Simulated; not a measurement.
# Molecular dynamics of AlN (part 2 of 4)

AlN (P6₃/mmc, 16 atoms in the cell); DFT PBE, scalar-relativistic, plane waves, PAW, no spin polarisation; cutoff 420 eV, 2×2×2 k-mesh, Fermi–Dirac smearing of 0.1034 eV. The structure derives from a Materials Project entry. Some settings of this run were made unusual or wrong on purpose.

Geometry of the input (Å; fractional positions):
```
1.6779  2.9061  -4.2427
1.6779  2.9061  4.2427
5.0336  -2.9061  0.0000
Al 0.8750  0.6250  0.8333
Al 0.1250  0.8750  0.3333
Al 0.3750  0.1250  0.8333
Al 0.6250  0.3750  0.3333
Al 0.1250  0.3750  0.1667
Al 0.3750  0.6250  0.6667
Al 0.6250  0.8750  0.1667
Al 0.8750  0.1250  0.6667
N  0.1250  0.3750  0.8333
N  0.3750  0.6250  0.3333
N  0.6250  0.8750  0.8333
N  0.8750  0.1250  0.3333
N  0.8750  0.6250  0.1667
N  0.1250  0.8750  0.6667
N  0.3750  0.1250  0.1667
N  0.6250  0.3750  0.6667
```

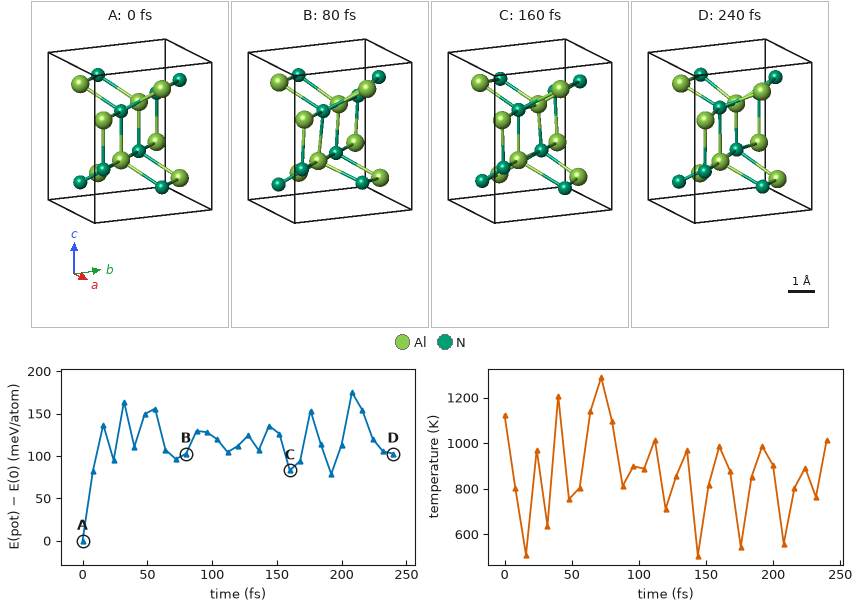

Frames of the molecular dynamics (ball-and-stick, simulation cell, seen slightly off an axis) above the curves, on which the letters mark them. The trajectory kept here has 31 frames over 240 fs. The temperature starts at 1125 K, ranges from 507 to 1289 K and averages 815 K over the second half. The potential energy ends 102.8 meV/atom above its first value. With the common drift removed, the root-mean-square displacement is 0.15 Å, and N16 has moved furthest (0.28 Å).

```
SCF converged after 9 iterations
Free energy (F): -7390.380020 eV
Harris-Foulkes:  -7390.380020 eV  (|F-HF|=8.11e-10)
Internal energy: -7390.380020 eV  (E = F + TS)
E sigma→0 (E₀):  -7390.380020 eV
Fermi energy:    10.287921 eV
--- Per-component energies (eV) ---
  E_band       = 138.141202
  E_kinetic    = 1272.129713
  E_local      = -1788.611546  (includes V_loc(G=0)·N_el)
  E_nonlocal   = 437.744169
  E_hartree    = 631.691234
  E_xc         = -814.179129
  E_vxc        = -863.549349  (∫ρ·V_xc dr)
  E_paw        = -4758.005628  (= ΣΔE_a)
  E_vpaw       = -182.954287  (= ΣTr[D̂ρ^β])
  E_aug_tail   = 0.000776  (compensation charges beyond the density's cutoff)
  E_ewald      = -2371.149609
  E_smearing   = -0.000000  (= −TS)
  E_closure    = 0.000000  (closes the sum)
  Σ components = -7390.380020   (vs F -7390.380020, Δ=0.00e0)
--- Forces (eV/Å), atoms counted from 1 ---
  atom   1  Al     1.54056011     0.96777397     1.42997885
  atom   2  Al     0.71498931    -0.64589420     0.27669792
  atom   3  Al     0.20048301    -1.84828278    -1.61927991
  atom   4  Al     0.09725560    -0.71567837    -0.58430381
  atom   5  Al     1.09833476    -0.21658595    -1.19568997
  atom   6  Al     1.44917488     0.63090898     1.32392779
  atom   7  Al     0.94505916    -0.21105682     1.44613302
  atom   8  Al    -1.04343064    -1.14769162    -0.53381144
  atom   9  N      0.09984698    -0.18437592    -1.36383592
  atom  10  N     -0.73314161     0.32487519    -0.12939013
  atom  11  N     -1.72402602     2.10883306    -0.66068151
  atom  12  N      0.67350378    -0.29560929    -0.63335835
  atom  13  N      0.41148176     0.71149327    -1.55753482
  atom  14  N     -0.31103714    -0.29019447     0.85957231
  atom  15  N     -1.08288188     0.38442049     0.67380209
  atom  16  N     -2.33617680     0.42707647     2.26776370
  max |Σ_I F_I| component: 1.20e-5 eV/Å
--- Stress (GPa, compression-positive) ---
       -4.476447       1.726300      -0.307573
        1.726265      -3.110986      -0.030341
       -0.307570      -0.030326      -0.318380
  P = ⅓ Tr σ = -2.6353 GPa (-26.353 kbar)
--- MD trajectory: 30 steps, t = 0.0 → 240.0 fs ---
  final state: T = 1014.5 K   F+E_penalty+E_count = -7390.38002037 eV   E_kin = 2.098112 eV
```

File md.tsv:
```
# step	time_fs	lagrangian_ev	e_kin_ev	conserved_ev	temperature_k	n_scf	instantaneous_pressure_gpa	pulay_correction_pressure_gpa	volume_ang3	basis_selection	selection_volumetric_strain	selection_max_deviatoric_strain	pulay_correction_read	pulay_correction_kernel_widenings	a_ang	b_ang	c_ang	alpha_deg	beta_deg	gamma_deg	quantum_kinetic_energy_ev	gyration_radius_ang	target_temperature_k	e_deformation_potential
0	0.000000	-7.3920254287e3	2.3266799808e0	nan	1125.0000	6	-5.6232737918e0	4.6040959305e-1	nan	nan	nan	nan	nan	nan	nan	nan	nan	nan	nan	nan	nan	nan	nan	0.0000000000e0
1	8.000000	-7.3907063057e3	1.6642048320e0	nan	804.6790	9	-3.0638904753e0	4.6320278039e-1	nan	nan	nan	nan	nan	nan	nan	nan	nan	nan	nan	nan	nan	nan	nan	0.0000000000e0
2	16.000000	-7.3898341822e3	1.0551845523e0	nan	510.2045	8	-1.1126327729e0	4.6533817612e-1	nan	nan	nan	nan	nan	nan	nan	nan	nan	nan	nan	nan	nan	nan	nan	0.0000000000e0
3	24.000000	-7.3905034494e3	2.0100565781e0	nan	971.9057	9	-1.0089881594e0	4.6552948670e-1	nan	nan	nan	nan	nan	nan	nan	nan	nan	nan	nan	nan	nan	nan	nan	0.0000000000e0
4	32.000000	-7.3893962073e3	1.3189068726e0	nan	637.7199	9	1.2393321863e0	4.6253124020e-1	nan	nan	nan	nan	nan	nan	nan	nan	nan	nan	nan	nan	nan	nan	nan	0.0000000000e0
5	40.000000	-7.3902494903e3	2.4995160666e0	nan	1208.5700	9	2.4210085520e-1	4.6750233422e-1	nan	nan	nan	nan	nan	nan	nan	nan	nan	nan	nan	nan	nan	nan	nan	0.0000000000e0
6	48.000000	-7.3896342134e3	1.5601554903e0	nan	754.3689	9	1.1675091489e-2	4.6631886516e-1	nan	nan	nan	nan	nan	nan	nan	nan	nan	nan	nan	nan	nan	nan	nan	0.0000000000e0
7	56.000000	-7.3895286712e3	1.6638570722e0	nan	804.5108	9	-2.1388424248e-1	4.6509853193e-1	nan	nan	nan	nan	nan	nan	nan	nan	nan	nan	nan	nan	nan	nan	nan	0.0000000000e0
8	64.000000	-7.3903063890e3	2.3589586379e0	nan	1140.6074	9	-1.8868533309e0	4.6099294046e-1	nan	nan	nan	nan	nan	nan	nan	nan	nan	nan	nan	nan	nan	nan	nan	0.0000000000e0
9	72.000000	-7.3904818449e3	2.6652524870e0	nan	1288.7071	9	-2.3987699804e0	4.6007752640e-1	nan	nan	nan	nan	nan	nan	nan	nan	nan	nan	nan	nan	nan	nan	nan	0.0000000000e0
10	80.000000	-7.3903799279e3	2.2729169610e0	nan	1099.0044	9	-2.0655184098e0	4.6349838915e-1	nan	nan	nan	nan	nan	nan	nan	nan	nan	nan	nan	nan	nan	nan	nan	0.0000000000e0
11	88.000000	-7.3899500981e3	1.6804419412e0	nan	812.5300	8	-5.9537926170e-1	4.6265068885e-1	nan	nan	nan	nan	nan	nan	nan	nan	nan	nan	nan	nan	nan	nan	nan	0.0000000000e0
12	96.000000	-7.3899746654e3	1.8591536021e0	nan	898.9409	9	1.1179003726e0	4.6169056224e-1	nan	nan	nan	nan	nan	nan	nan	nan	nan	nan	nan	nan	nan	nan	nan	0.0000000000e0
13	104.000000	-7.3901098694e3	1.8373999227e0	nan	888.4225	8	1.0339340387e0	4.6404182595e-1	nan	nan	nan	nan	nan	nan	nan	nan	nan	nan	nan	nan	nan	nan	nan	0.0000000000e0
14	112.000000	-7.3903524526e3	2.0995670347e0	nan	1015.1860	9	-7.0312020930e-1	4.6723743363e-1	nan	nan	nan	nan	nan	nan	nan	nan	nan	nan	nan	nan	nan	nan	nan	0.0000000000e0
15	120.000000	-7.3902318836e3	1.4715680585e0	nan	711.5349	9	-1.3943761029e0	4.6595607892e-1	nan	nan	nan	nan	nan	nan	nan	nan	nan	nan	nan	nan	nan	nan	nan	0.0000000000e0
16	128.000000	-7.3900336975e3	1.7731826933e0	nan	857.3721	9	-2.5340657994e-1	4.6093576759e-1	nan	nan	nan	nan	nan	nan	nan	nan	nan	nan	nan	nan	nan	nan	nan	0.0000000000e0
17	136.000000	-7.3903166457e3	2.0022402302e0	nan	968.1264	8	-1.2655783188e0	4.6772747026e-1	nan	nan	nan	nan	nan	nan	nan	nan	nan	nan	nan	nan	nan	nan	nan	0.0000000000e0
18	144.000000	-7.3898530192e3	1.0476372338e0	nan	506.5552	9	-8.8321394223e-1	4.6836886942e-1	nan	nan	nan	nan	nan	nan	nan	nan	nan	nan	nan	nan	nan	nan	nan	0.0000000000e0
19	152.000000	-7.3900046100e3	1.6876712788e0	nan	816.0255	9	-1.4547178814e-1	4.6457147402e-1	nan	nan	nan	nan	nan	nan	nan	nan	nan	nan	nan	nan	nan	nan	nan	0.0000000000e0
20	160.000000	-7.3906977246e3	2.0388444566e0	nan	985.8253	9	-1.3326744102e0	4.6713383477e-1	nan	nan	nan	nan	nan	nan	nan	nan	nan	nan	nan	nan	nan	nan	nan	0.0000000000e0
21	168.000000	-7.3905170039e3	1.8169209525e0	nan	878.5205	9	-1.8779626136e0	4.7098899850e-1	nan	nan	nan	nan	nan	nan	nan	nan	nan	nan	nan	nan	nan	nan	nan	0.0000000000e0
22	176.000000	-7.3895658304e3	1.1275769870e0	nan	545.2078	9	-3.6792135184e-1	4.6621776698e-1	nan	nan	nan	nan	nan	nan	nan	nan	nan	nan	nan	nan	nan	nan	nan	0.0000000000e0
23	184.000000	-7.3902065243e3	1.7630506414e0	nan	852.4730	9	-1.0960938734e0	4.6738028331e-1	nan	nan	nan	nan	nan	nan	nan	nan	nan	nan	nan	nan	nan	nan	nan	0.0000000000e0
24	192.000000	-7.3907646887e3	2.0409345457e0	nan	986.8359	9	-1.8062678745e0	4.6770886512e-1	nan	nan	nan	nan	nan	nan	nan	nan	nan	nan	nan	nan	nan	nan	nan	0.0000000000e0
25	200.000000	-7.3902120680e3	1.8682073823e0	nan	903.3186	9	-6.5863423531e-1	4.6699244509e-1	nan	nan	nan	nan	nan	nan	nan	nan	nan	nan	nan	nan	nan	nan	nan	0.0000000000e0
26	208.000000	-7.3892218073e3	1.1560320045e0	nan	558.9664	9	7.6179773171e-1	4.6717796764e-1	nan	nan	nan	nan	nan	nan	nan	nan	nan	nan	nan	nan	nan	nan	nan	0.0000000000e0
27	216.000000	-7.3895581666e3	1.6625422755e0	nan	803.8751	9	2.3607397356e-1	4.6843138428e-1	nan	nan	nan	nan	nan	nan	nan	nan	nan	nan	nan	nan	nan	nan	nan	0.0000000000e0
28	224.000000	-7.3900999744e3	1.8451449783e0	nan	892.1674	9	-9.0783981555e-1	4.7199267273e-1	nan	nan	nan	nan	nan	nan	nan	nan	nan	nan	nan	nan	nan	nan	nan	0.0000000000e0
29	232.000000	-7.3903387097e3	1.5796979829e0	nan	763.8181	9	-1.7141313182e0	4.7313574854e-1	nan	nan	nan	nan	nan	nan	nan	nan	nan	nan	nan	nan	nan	nan	nan	0.0000000000e0
30	240.000000	-7.3903800204e3	2.0981117549e0	nan	1014.4823	9	-1.2811688022e0	4.7013012629e-1	nan	nan	nan	nan	nan	nan	nan	nan	nan	nan	nan	nan	nan	nan	nan	0.0000000000e0
```

Trajectory as extended XYZ (Å, eV, eV/Å), 31 frames, from step=0 to step=30:
```
16
Lattice="1.6779 2.9061 -4.2427 1.6779 2.9061 4.2427 5.0336 -2.9061 0.0000" Properties=species:S:1:pos:R:3:forces:R:3 step=0 time_fs=0.0 energy=-7392.02543 temperature=1125.0 pressure_GPa=-5.62
Al    6.7114    1.9374   -1.0607   -0.0079   0.0045   0.0000
Al    3.3557    1.9374    3.1820   -0.0078   0.0045   0.0000
Al    5.0336   -0.9687   -1.0607   -0.0079   0.0045   0.0000
Al    3.3557    1.9374   -1.0607   -0.0078   0.0045   0.0000
Al    1.6779    0.9687    1.0607    0.0079  -0.0045   0.0000
Al    5.0336    0.9687    1.0607    0.0079  -0.0045   0.0000
Al    3.3557    3.8748    1.0607    0.0079  -0.0045   0.0000
Al    5.0336    0.9687   -3.1820    0.0078  -0.0045   0.0000
N     5.0336   -0.9687    1.0607   -0.0065   0.0038   0.0000
N     3.3557    1.9374    1.0607   -0.0065   0.0037   0.0000
N     6.7114    1.9374    1.0607   -0.0065   0.0038   0.0000
N     3.3557    1.9374   -3.1820   -0.0065   0.0037   0.0000
N     3.3557    3.8748   -1.0607    0.0065  -0.0038   0.0000
N     5.0336    0.9687    3.1820    0.0065  -0.0037   0.0000
N     1.6779    0.9687   -1.0607    0.0065  -0.0037   0.0000
N     5.0336    0.9687   -1.0607    0.0065  -0.0038   0.0000
16
Lattice="1.6779 2.9061 -4.2427 1.6779 2.9061 4.2427 5.0336 -2.9061 0.0000" Properties=species:S:1:pos:R:3:forces:R:3 step=1 time_fs=8.0 energy=-7390.70631 temperature=804.7 pressure_GPa=-3.06
Al    6.7469    1.9370   -1.0848   -0.9559  -0.1058  -0.5521
Al    3.3063    1.9540    3.0749    1.5024  -1.2666   0.2212
Al    5.0196   -0.9839   -1.0433    0.2836  -0.0116   1.2135
Al    3.3319    2.0003   -1.1214    0.4620  -2.0149   1.1387
Al    1.6557    0.9203    1.1187   -0.0620   0.8351  -1.6420
Al    5.1228    1.0663    1.0899   -1.7224  -1.7750  -0.8514
Al    3.3620    3.8721    1.0693   -0.2029   0.3732   0.0761
Al    4.9493    0.9686   -3.1877    1.5526   1.6398   0.0989
N     5.0158   -1.0179    1.0162    0.1526   0.9449   0.9589
N     3.3534    1.9546    1.0340    0.0758   0.4454  -0.0752
N     6.6649    2.0862    0.9895    1.5254  -3.1535   0.9137
N     3.3484    1.9399   -3.1116   -1.0105  -0.7209   0.1001
N     3.4126    3.8917   -1.1761   -1.0813  -0.1896   1.6620
N     5.0378    0.9293    3.2368   -0.4570   1.0107  -1.5383
N     1.6578    0.8212   -0.9534    0.0819   3.0420  -1.3892
N     5.0654    0.9157   -1.0194   -0.1440   0.9469  -0.3349
16
Lattice="1.6779 2.9061 -4.2427 1.6779 2.9061 4.2427 5.0336 -2.9061 0.0000" Properties=species:S:1:pos:R:3:forces:R:3 step=2 time_fs=16.0 energy=-7389.83418 temperature=510.2 pressure_GPa=-1.11
Al    6.7563    1.9305   -1.1172   -1.4684   0.2033  -0.7986
Al    3.2872    1.9273    2.9774    1.9745   0.2457   0.3790
Al    5.0412   -0.9917   -1.0278    0.1511   0.8911   1.7875
Al    3.2902    2.0204   -1.1463    0.9012  -2.3300   2.3164
Al    1.6262    0.8793    1.1382   -0.0880   1.5407  -2.6139
Al    5.1904    1.1420    1.1046   -3.5098  -3.0618  -1.2747
Al    3.3554    3.8815    1.0578   -0.4197   0.6236  -0.0093
Al    4.8874    0.9893   -3.2194    2.8238   1.1308   0.2148
N     5.0168   -1.0315    1.0272   -0.2724   0.9343   0.9476
N     3.3496    2.0054    1.0121    0.0920  -0.0011   0.2307
N     6.6613    2.0902    0.9530    2.9930  -1.8023   1.4061
N     3.3285    1.9202   -3.0359   -1.3454  -0.5831  -0.8041
N     3.3988    3.9196   -1.2207   -0.8323  -0.6217   2.4155
N     5.0645    0.9257    3.2267   -0.9856   1.3939  -1.6131
N     1.6395    0.8437   -0.9046    0.2807   1.4741  -1.7339
N     5.0677    0.9718   -0.9588   -0.2948  -0.0376  -0.8501
16
Lattice="1.6779 2.9061 -4.2427 1.6779 2.9061 4.2427 5.0336 -2.9061 0.0000" Properties=species:S:1:pos:R:3:forces:R:3 step=3 time_fs=24.0 energy=-7390.50345 temperature=971.9 pressure_GPa=-1.01
Al    6.7392    1.9347   -1.1782   -0.7324   0.0714   0.2076
Al    3.3284    1.9124    2.9192    0.2377   0.9744   0.4168
Al    5.0649   -0.9743   -0.9760   -0.1423   1.4808   0.8989
Al    3.2689    1.9882   -1.1011    1.2476  -1.0460   2.1571
Al    1.5833    0.8696    1.0895    0.6854   0.9334  -0.8807
Al    5.2122    1.1499    1.1039   -3.0765  -2.0973  -1.5082
Al    3.3143    3.9418    1.0420    0.0348  -0.6100  -0.6766
Al    4.9125    1.0222   -3.2555    1.3891  -0.3029   0.6492
N     5.0257   -0.9976    1.1022   -1.0559   0.6361  -0.4678
N     3.3498    2.0796    1.0047    0.1107  -1.1356   0.6728
N     6.7734    1.9777    0.9501    0.7939   1.6366   1.1451
N     3.2321    1.8724   -2.9666    1.4332   0.4262  -1.7618
N     3.3792    3.9040   -1.1535    0.1103   0.1049   0.5882
N     5.0550    0.9792    3.1201   -0.4792   0.9000   0.3411
N     1.6419    0.9644   -0.8901   -0.0162  -1.0988  -0.9621
N     5.0666    1.0285   -0.9397   -0.5401  -0.8732  -0.8196
16
Lattice="1.6779 2.9061 -4.2427 1.6779 2.9061 4.2427 5.0336 -2.9061 0.0000" Properties=species:S:1:pos:R:3:forces:R:3 step=4 time_fs=32.0 energy=-7389.39621 temperature=637.7 pressure_GPa=1.24
Al    6.7073    1.9589   -1.2261    0.5507  -0.1360   1.5784
Al    3.3886    1.9125    2.8766   -2.0516   1.3795   0.5715
Al    5.0770   -0.9356   -0.9106   -0.6153   1.3080  -0.6379
Al    3.2796    1.9512   -1.0097    1.2063   0.4271   0.3145
Al    1.5479    0.8808    1.0330    1.4369   0.1305   0.5969
Al    5.1974    1.0965    1.0566   -0.9861   0.1740  -1.1659
Al    3.2577    4.0253    1.0067    4.8714  -4.4925  -0.8696
Al    4.9840    1.0462   -3.2608   -0.8808  -0.7147   0.8974
N     5.0118   -0.9254    1.1290   -0.9900   0.1252  -1.3106
N     3.3410    2.1142    0.9962    0.1133  -1.4354   0.7226
N     6.9193    1.9622    0.9389   -7.1828   4.7761   0.4575
N     3.1554    1.8759   -2.9670    3.9180   0.9466  -1.0811
N     3.3988    3.8737   -1.0871   -0.0457   1.0890  -1.0443
N     5.0082    1.0752    3.0164    1.5316  -0.4303   1.8054
N     1.6397    1.0811   -0.8977   -0.5143  -2.5403  -0.2793
N     5.0665    1.0194   -0.9565   -0.3615  -0.6067  -0.5554
16
Lattice="1.6779 2.9061 -4.2427 1.6779 2.9061 4.2427 5.0336 -2.9061 0.0000" Properties=species:S:1:pos:R:3:forces:R:3 step=5 time_fs=40.0 energy=-7390.24949 temperature=1208.6 pressure_GPa=0.24
Al    6.6980    2.0040   -1.2269    0.7130   0.5378   1.8292
Al    3.4252    1.9324    2.8513   -1.7909   1.0867   1.5787
Al    5.0846   -0.8633   -0.8781   -1.1446  -0.4002  -1.9848
Al    3.3088    1.9437   -0.9315    0.5866   0.7191  -1.5958
Al    1.5587    0.9127    0.9893    1.0129  -0.1298   0.9495
Al    5.1747    1.0293    0.9579   -0.1396   2.2592   0.7517
Al    3.3020    3.9931    0.9467   -0.0873   0.5162  -0.5286
Al    5.0291    1.0676   -3.2325   -2.0145   0.3202   0.4069
N     4.9782   -0.8452    1.0818   -0.1271  -0.9821  -0.1613
N     3.3391    2.0890    1.0037   -0.3365  -1.0270   0.0145
N     6.7574    2.1691    0.9040    0.0502  -1.8142  -0.2107
N     3.2178    1.9389   -3.0535    2.5284   0.1859  -0.3123
N     3.3695    3.8953   -1.0929    0.2077   0.7631  -0.7764
N     5.0774    1.1559    2.9675    0.7342  -1.0161   1.2673
N     1.6242    1.1280   -0.9385    0.0787  -2.3395  -0.5076
N     5.0742    0.9672   -0.9837   -0.2711   1.3206  -0.7203
16
Lattice="1.6779 2.9061 -4.2427 1.6779 2.9061 4.2427 5.0336 -2.9061 0.0000" Properties=species:S:1:pos:R:3:forces:R:3 step=6 time_fs=48.0 energy=-7389.63421 temperature=754.4 pressure_GPa=0.01
Al    6.6994    2.0597   -1.2023    0.7280   1.1782   1.6091
Al    3.4423    1.9431    2.8347   -0.4084   0.9182   3.0721
Al    5.0437   -0.7977   -0.9118    0.6988  -1.8975  -1.9079
Al    3.3487    1.9563   -0.9124   -0.3936   0.6044  -2.3118
Al    1.5917    0.9733    0.9652    0.3173  -0.7554   0.7781
Al    5.1550    1.0145    0.8750    0.4596   2.6283   2.1926
Al    3.3325    3.9696    0.9010    0.2386   2.1519   0.1555
Al    5.0404    1.1374   -3.1956   -1.6269  -0.3252  -0.1181
N     4.9457   -0.8417    1.0784    1.1301  -0.0839  -0.3468
N     3.3232    2.0595    1.0342   -0.1441  -0.4923  -1.3464
N     6.6052    2.2784    0.8661    1.6812  -3.4993  -0.7182
N     3.3876    1.9765   -3.1643   -0.9508   0.2432   0.0273
N     3.2953    3.9409   -1.1191    1.2210  -0.2368  -0.0840
N     5.2212    1.1945    2.9674   -2.6460  -1.5783  -0.0448
N     1.6362    1.1122   -0.9653    0.0819  -0.9751  -1.0176
N     5.0785    0.9816   -1.0560   -0.3865   2.1198   0.0609
```

Timing: the PBE dynamics run behind this (16 atoms in its input) needed 20 s on 4 threads (processor not recorded). Command: `dft run input.yaml --threads 4 --pin off --max-ram 5120MiB --backend cpu --events-out ev --progress --plain --runs-dir out`. The program was a development build.
